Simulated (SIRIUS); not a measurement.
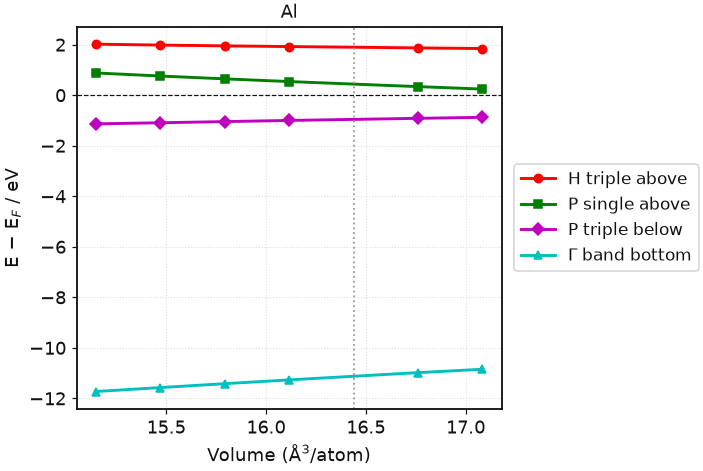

Levels at named k points against volume, from the Fermi level of each run. Each is named by its point, its degeneracy (spin aside) and its side of the Fermi level at the middle volume, where it is the nearest level on that side; the band bottom is the lowest valence level above the core-like shells. One run is left out (dotted line).

System: bcc Al, space group Im-3m (No. 229), 1 atom in the primitive cell. The cell is scaled at fixed shape and fractional positions; at the middle volume, cubic a = 3.182 Å. Method: PBEsol, all-electron FP-LAPW, no spin polarisation, no spin-orbit coupling, 12×12×12 k mesh, Fermi-Dirac smearing of 0.05 eV (SIRIUS).

| volume | H triple above (eV) | P single above (eV) | P triple below (eV) | Γ band bottom (eV) |
| --- | --- | --- | --- | --- |
| 15.15 Å³/atom | 2.02 | 0.88 | −1.14 | −11.73 |
| 15.47 Å³/atom | 1.98 | 0.75 | −1.09 | −11.58 |
| 15.79 Å³/atom | 1.95 | 0.64 | −1.05 | −11.42 |
| 16.12 Å³/atom | 1.92 | 0.54 | −1.00 | −11.27 |
| 16.76 Å³/atom | 1.87 | 0.34 | −0.92 | −10.99 |
| 17.08 Å³/atom | 1.84 | 0.24 | −0.88 | −10.85 |

Q: Estimate the levels at 16.44 Å³/atom.

A: Fits against the logarithm of the volume give +1.89 eV for H triple above, +0.44 eV for P single above, −0.96 eV for P triple below and −11.13 eV for Γ band bottom. The run gives +1.89, +0.43, −0.96 and −11.13 eV; the largest miss is under 0.01 eV.

Q: How does the occupied bandwidth scale with volume?

A: The Fermi level lies 11.73 eV above the band bottom at the smallest volume and 10.85 eV at the largest, a power law of about V^−0.65; free electrons give V^−0.67, and a width of 11.9 eV for 3 electrons an atom at the middle volume, against 11.3 eV here.

This isn't the form of Al at room conditions, which is fcc. The Fermi level is that of this mesh and smearing.

Run times: 6 timed runs behind this (PBEsol equation of state) took 10 s of wall time each, on one thread of Arm Neoverse V2. The hosts were shared with other jobs.
